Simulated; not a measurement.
# HfTiO4: what the fields show

The calculation's input:

```
crystal:
  lattice:
    - [3.4964137284, -3.4964137284, 0.0]
    - [3.4964137284, 3.4964137284, 0.0]
    - [0.0, 0.0, 5.3027116283]
  atoms:
    - { symbol: Ti, position: [0.0, 0.5, 0.5] }
    - { symbol: Hf, position: [0.5, 0.0, 0.5] }
    - { symbol: Hf, position: [0.0, 0.0, 0.0] }
    - { symbol: Ti, position: [0.5, 0.5, 0.0] }
    - { symbol: O, position: [0.25, 0.75, 0.675043957] }
    - { symbol: O, position: [0.75, 0.25, 0.675043957] }
    - { symbol: O, position: [0.25, 0.25, 0.824956043] }
    - { symbol: O, position: [0.75, 0.75, 0.824956043] }
    - { symbol: O, position: [0.75, 0.75, 0.324956043] }
    - { symbol: O, position: [0.25, 0.25, 0.324956043] }
    - { symbol: O, position: [0.75, 0.25, 0.175043957] }
    - { symbol: O, position: [0.25, 0.75, 0.175043957] }
basis:
  ecutwfc: 420
kpoints:
  mp_grid: { grid: [6, 6, 4] }
hamiltonian:
  xc: pbe
scf:
  occupations: { method: gaussian, width: 0.02 }
output:
  forces: true
  stress: true
  eigenvalues: true
  write_density: true
  write_potential: true
  elf: true
  volumetric_format: npy
relax:
  adjacent_minimum: "off"
  f_tol: 0.015
  max_steps: 60
  cell: { stress_tol: 0.15 }
```

Launched as:

```sh
dft run input.yaml --threads 2 --pin off --max-ram 5120MiB --backend cpu --events-out ev --progress --plain --runs-dir out
```

Below, planes, directions and counts refer to the conventional cell (a = 5.11 Å, b = 5.11 Å, c = 4.90 Å, α = 90.00°, β = 90.00°, γ = 90.00°).

The fields are those of the run's last geometry, not of the input's.

Space group P4/nbm; a cell that goes back to a database of computed crystals (as listed there, or changed since), not necessarily the ambient phase; computed without spin polarisation.

These are results of DFT PBE, scalar-relativistic, plane waves, PAW, not measurements.

Core electrons are frozen (PAW), and the valence fields are smoothed inside the atomic spheres.

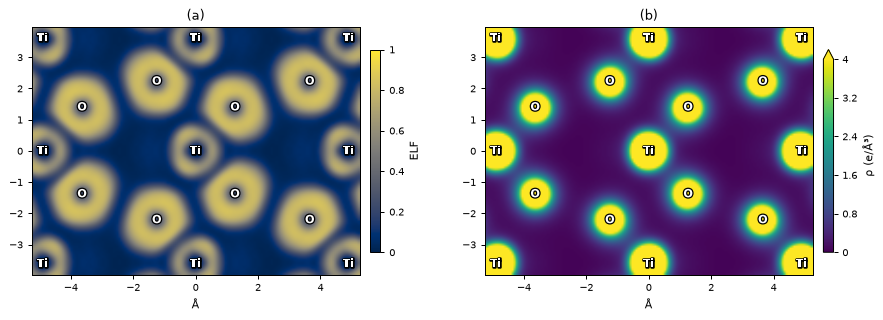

Figure 1. (a) ELF; (b) valence electron density on the (11̄0) plane of the conventional cell.

What does the map show?

Answer. The section cuts through Ti and O sites. Ti–O (1.87 Å): ρ at the midpoint is about 0.91 e/Å³; the ELF peaks at about 0.80 in the valence shell of O, 0.6 Å from its nucleus, and is about 0.30 at the midpoint (no shared electron pair shows on this line). Between the atoms the lowest density in this plane is 0.03 e/Å³. The features right at Ti lie inside the PAW spheres, where the map follows smoothed inner orbitals and isn't to be read closely.

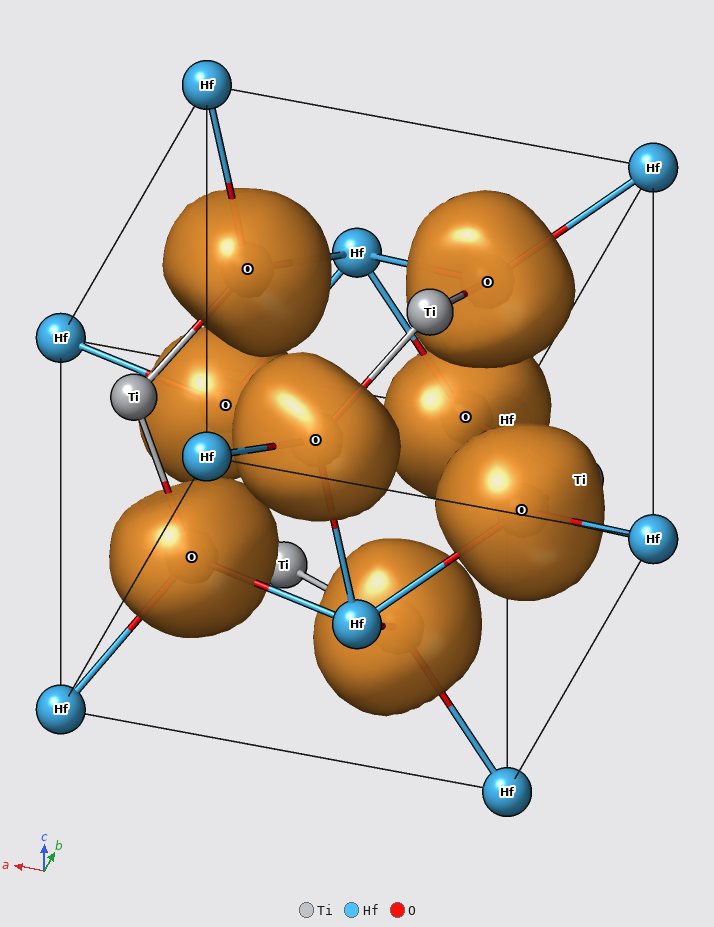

Figure 2. Isosurface of the ELF at 0.6 (orange), seen at an oblique angle. Core shells and regions of very low density are left out. Sticks mark near contacts.

Identify the bonds, lone pairs and shells in this picture.

Answer. At this value the surface marks out eight regions wrapped around O (the valence shell of each), counted in one cell of 12 atoms. Any copies at cell faces, edges or corners count once. Profiles from the grid: Hf–O (2.20 Å): the ELF peaks at about 0.85 in the valence shell of O, 0.6 Å from its nucleus, and drops to about 0.15 between the two atoms; no localised pair shows between them.

Metal or insulator at this level of theory?

Answer. It is gapped, with a Kohn–Sham gap of 3.0 eV at the computed k-points (the band edges may lie off the mesh, which would make the gap smaller).

Time and hardware: the PBE cell relaxation behind this (12 atoms in its input) took 4.8 min of wall time on 2 threads of Intel Xeon Platinum 8259CL (Skylake/Cascade Lake), with a peak memory of 0.78 GiB. The host was shared with other jobs. The program was a development build.
